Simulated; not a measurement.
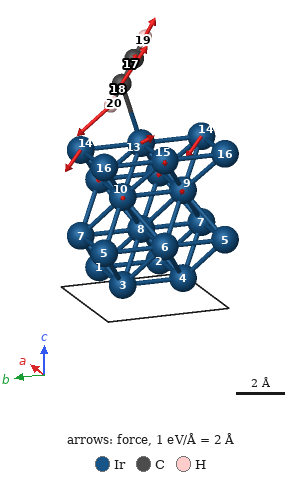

Starting geometry of a slab of composition HIr₈C (cut from the Fm-3m phase) with the computed forces as red arrows. Style: ball-and-stick. Shown: the cell of the calculation, outlined in the plane, without the vacuum (origin shifted), from a free direction.

Case: 1 C2H2 a cell, tilted, over a bridge Ir-Ir site. The slab is the (1 0 0) face of Ir with C2H2 on it. 8 atoms are held fixed.

These are results of an electronic-structure code, DFT PBE, scalar-relativistic, plane waves, PAW, not measurements. Settings: plane-wave cutoff 420 eV; k-point mesh 4 × 4 × 1; occupations gaussian; smearing width 0.1 eV; no spin polarisation; dipole correction; atoms relaxed in a fixed cell; force threshold 0.04 eV/Å; at most 100 steps.

### What follows when this structure is relaxed?

It isn't relaxed: the largest force vector, on C atoms, is 0.98 eV/Å. The final displacements run against the starting forces (cosine between the two patterns −0.40). The energy falls by 3.656 eV per cell of the calculation in 37 accepted moves (38 points after the start). The largest force component left free by the constraints goes from 0.81 to 0.015 eV/Å. 1 step only repeated the SCF at the same geometry. The forces were under the threshold at step 9 (counted from 0), but the run went on from there. The largest move is that of an H atom, 2.61 Å at 29° to the normal (−c side). By element the largest moves are H 2.61 Å, C 2.56 Å, Ir 0.14 Å. The cell stays as it was. Some distances before and after: C–Ir 4.599 → 2.029 Å, C–Ir 3.875 → 2.209 Å, C–Ir 3.308 → 2.029 Å, C–Ir 2.913 → 2.209 Å. New near contacts form, among them: C–Ir (3.31 → 2.03 Å), C–Ir (4.60 → 2.03 Å). Bond angles that change, for instance: C–C–H 180.0° → 118.4°. Cost: 36 min on 4 threads of Arm Neoverse V2 (shared host), peak memory 3.2 GiB.

Limits of the set-up: the periodic images lie only 5.5 Å apart, so the values are limited by the cell's size.
